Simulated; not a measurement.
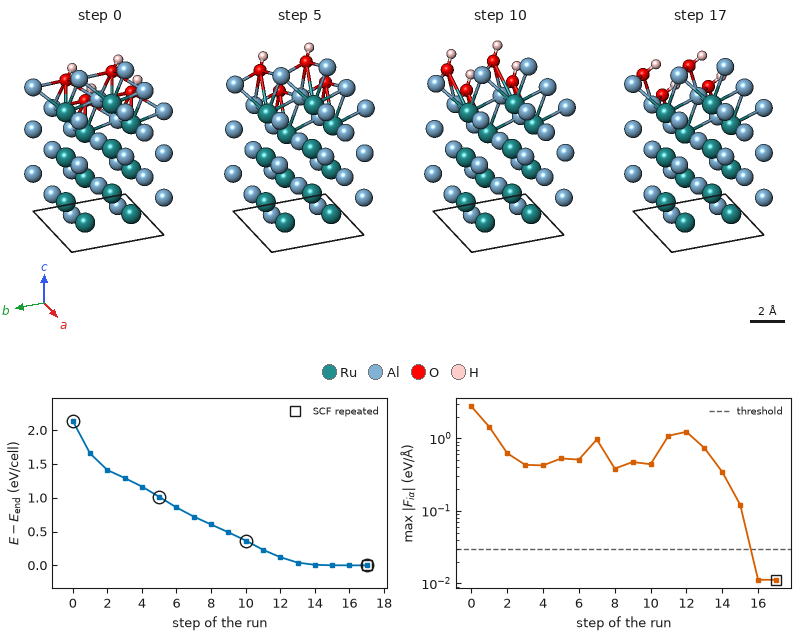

Frames of a constrained relaxation of a slab of composition Al3HRu3O (cut from the Pm-3m phase), marked on the history of the run. Style: ball-and-stick. Shown: the 2 × 2 repeat of the cell, outlined in the plane, without the vacuum, from a free direction.

Case: OH put at a top Ru site. The slab is the (1 0 0) face of AlRu with OH on it. 3 atoms are held fixed.

These are results of DFT PBEsol, scalar-relativistic, plane waves, PAW, not measurements. (plane-wave cutoff 420 eV; k-point mesh 10 × 10 × 1; occupations gaussian; smearing width 0.1 eV; no spin polarisation; dipole correction; atoms relaxed in a fixed cell; force threshold 0.03 eV/Å; at most 70 steps)

Describe the path.

Answer. The largest move is that of the O atom, 1.61 Å at 66° to the normal (+c side). By element the largest moves are O 1.61 Å, H 1.01 Å, Al 0.22 Å, Ru 0.06 Å. The cell doesn't change. Some distances before and after: Al–O 2.281 → 3.557 Å, O–Ru 2.136 → 3.203 Å, Al–O 2.281 → 1.984 Å, Al–Ru 2.451 → 2.610 Å. Near contacts open, among them: Al–O (2.28 → 3.56 Å), O–Ru (2.14 → 3.20 Å). Among the angles between lasting bonds that change: Ru–Al–O 101.4° → 144.1°, Ru–Al–O 171.9° → 145.6°, Al–O–H 137.1° → 111.1°. The energy falls by 2.138 eV per cell of the calculation in 16 accepted moves (17 points after the start). The largest force component left free by the constraints goes from 2.8 to 0.011 eV/Å. 1 step only repeated the SCF at the same geometry. The run took 7.8 min on 2 threads of Arm Neoverse V2, on a shared host, peak memory 0.7 GiB. From step 0 to 5: the H atom moves most (0.90 Å), energy −1.124 eV per cell of the calculation. From step 5 to 10: the O atom moves most (0.80 Å), energy −0.646 eV per cell of the calculation. From step 10 to 17: the H atom moves most (0.72 Å), energy −0.368 eV per cell of the calculation.

Limits of the set-up: the periodic images lie only 3.0 Å apart, so the values are limited by the cell's size.
